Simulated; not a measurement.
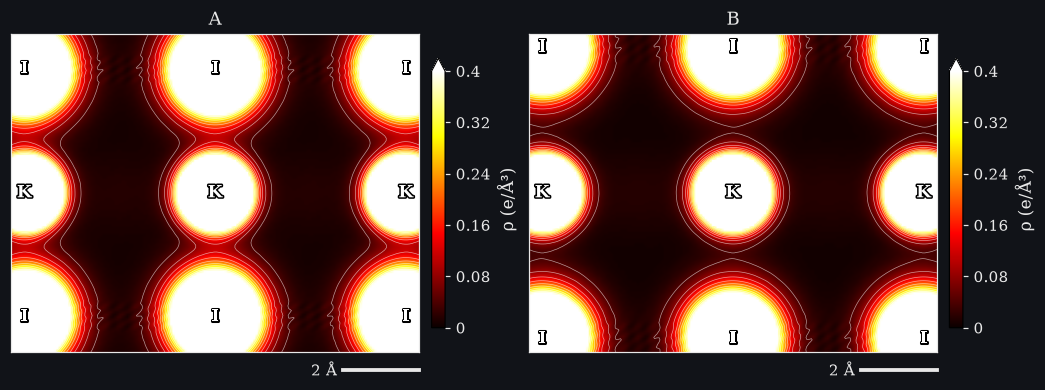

KI. The valence charge density (pseudo) of two cells that differ in size and shape, on the (11̄0) plane of each (indices in the axes of the calculation cell), at one length scale and on one colour scale: B has 47.3 Å³ an atom and A 40.3.

Space group I4/mmm.

Computed with an electronic-structure code, DFT PBE, scalar-relativistic, plane waves, PAW.

The larger cell:

```
CELL_PARAMETERS angstrom
0.00000 3.52455 3.80651
3.52455 0.00000 3.80651
3.52455 3.52455 0.00000
ATOMIC_POSITIONS crystal
K 0.00000 0.00000 0.00000
I 0.50000 0.50000 0.50000
```

The smaller cell: a = 4.789 Å, b = 4.789 Å, c = 4.984 Å, α = 58.64°, β = 58.64°, γ = 62.72°.

### What does the compression do to the bonding and the properties?

From the larger cell to the smaller, one K–I contact goes from 3.81 to 3.24 Å, and the density at its midpoint from 0.05 to 0.14 e/Å³; the pressure goes from 0.0 to 2.4 GPa; the Kohn–Sham gap goes from 3.8 eV to 4.1 eV.

Of two timed runs behind this (PBE single point; inputs of 2 atoms), the shorter took 3.7 s of wall time and the longer 4.1 s, on one thread of Arm Neoverse V1. The hosts were shared, so the times are rough. The program was a development build.
